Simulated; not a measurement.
Al15CuN16 and related structures: several calculations on one system

Part 1: Relaxation

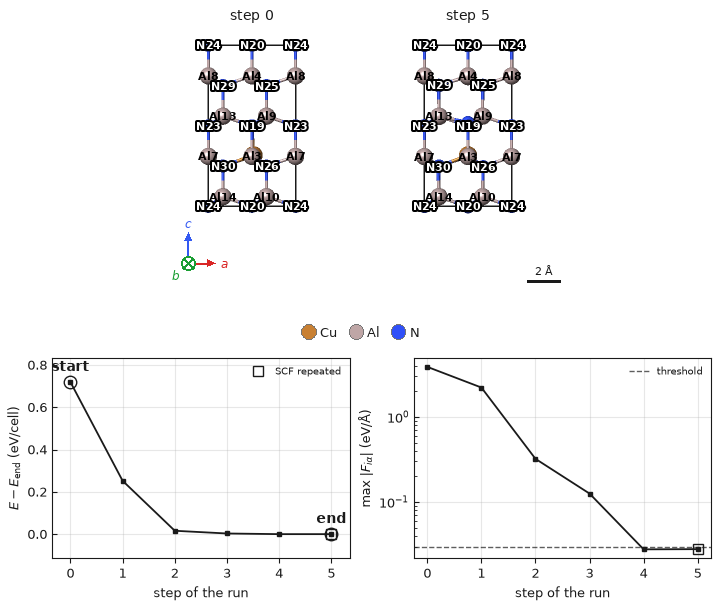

First and last geometry of a relaxation of a defect cell of composition Al15CuN16 (cell charge −1), with the history of the run. Style: ball-and-stick. Shown: the cell of the calculation (origin shifted), along the b axis.

The calculation used DFT, PBE, plane-wave PAW, default files, scalar-relativistic. Set-up: plane-wave cutoff 420 eV; k-point mesh 4 × 4 × 2; occupations fermi dirac; smearing width 0.01 eV; collinear spin; atoms relaxed in a fixed cell; force threshold 0.03 eV/Å; at most 40 steps.

Did the run converge, and what did it change?

Answer. It converged. The atom that moves furthest is an N atom (0.21 Å along +c). By element the largest moves are N 0.21 Å, Cu 0.09 Å, Al 0.05 Å. The lattice vectors keep their values. Some distances before and after: Cu–N 1.826 → 2.031 Å, Cu–N 1.854 → 2.000 Å, Cu–N 1.896 → 2.001 Å, Al–N 1.894 → 1.838 Å. Bond angles that change, for instance: Cu–N–Al 111.4° → 102.4°, N–Al–N 108.4° → 103.1°, Cu–N–Al 107.6° → 102.4°. After 4 accepted moves (5 points after the start) the energy has fallen by 0.719 eV per cell of the calculation. Largest force component: 3.9 eV/Å at the start, 0.028 eV/Å at the end. 1 step only repeated the SCF at the same geometry.

Limits of the set-up: the periodic images lie only 6.2 Å apart, so the values are limited by the cell's size; the cell is charged, on a uniform background, and energies carry no finite-size correction.

Part 2: Relaxation

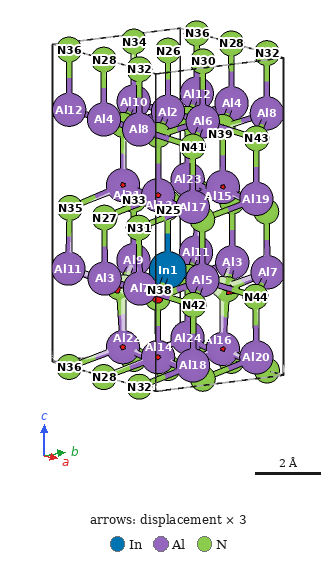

This is a relaxation of a defect cell of composition Al23InN24. The starting structure is drawn faded, the final one solid; red arrows show the displacements, 3 times their true length.

Style: ball-and-stick. Shown: the cell of the calculation (origin shifted), slightly off an axis.

Level of theory: DFT, PBE, plane-wave PAW, default files, scalar-relativistic. Settings: plane-wave cutoff 420 eV; k-point mesh 3 × 4 × 2; occupations fermi dirac; smearing width 0.01 eV; no spin polarisation; atoms relaxed in a fixed cell; force threshold 0.03 eV/Å; at most 40 steps.

Question: Describe the change and its energy.

Answer: An N atom moves most: 0.23 Å along +c. By element the largest moves are N 0.23 Å, Al 0.06 Å, In 0.01 Å. The lattice vectors keep their values. Some distances before and after: In–N 1.893 → 2.116 Å, In–N 1.894 → 2.090 Å, Al–N 1.894 → 1.846 Å, Al–N 1.893 → 1.915 Å. Among the angles between lasting bonds that change: N–Al–N 110.5° → 101.0°, In–N–Al 110.5° → 104.5°, In–N–Al 110.5° → 104.6°. Over 3 accepted moves (4 points after the start) the energy falls by 2.099 eV per cell of the calculation. Largest force component: 6.1 eV/Å at the start, 0.024 eV/Å at the end. 1 step only repeated the SCF at the same geometry.

Limits of the set-up: the periodic images lie only 6.2 Å apart, so the values are limited by the cell's size.

Part 3: Defect

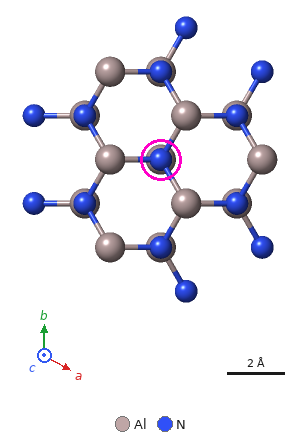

Perfect AlN. A ball-and-stick model of the atoms within 5.0 Å of one point, in a slice 5.0 Å thick across the line of sight, seen along the c axis.

Computed with DFT, PBE, plane-wave PAW, default files, scalar-relativistic. Set-up: plane-wave cutoff 420 eV; k-point mesh 3 × 4 × 2; occupations fermi dirac; smearing width 0.01 eV; no spin polarisation. A uniform background neutralises the charged cell. The axes drawn are those of the host's conventional cell.

An aluminium atom is taken out (a vacancy) at the ringed place, in charge state −3. The supercell has 48 sites, and the atoms are relaxed at the host's cell.

Question: Predict the relaxed surroundings of the defect.

Answer: Around the empty Al site the host had 4 N at 1.89 Å; after relaxation the nearest atoms are 4 N at 1.98 to 2.22 Å. Of the host's atoms, a nitrogen atom moves furthest from its site, by 0.32 Å. Relaxing the atoms from the host's sites lowers the energy by 2.00 eV.

The relaxed defect, seen from the same direction:

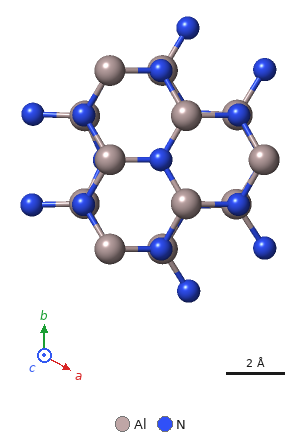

Limits of the set-up: the periodic images lie only 6.2 Å apart, so the values are limited by the cell's size; the cell is charged, on a uniform background, and energies carry no finite-size correction.

Run times: 3 timed runs behind this (inputs of 32 to 48 atoms) took 5 to 10 min of wall time each, on 1 to 4 threads of Arm Neoverse V1. Launch command of the longest: `dft run input.yaml --threads 1 --pin off --max-ram 3072MiB --backend cpu --events-out ev --progress --plain --runs-dir out`. The machines were shared, and the program was a development build.
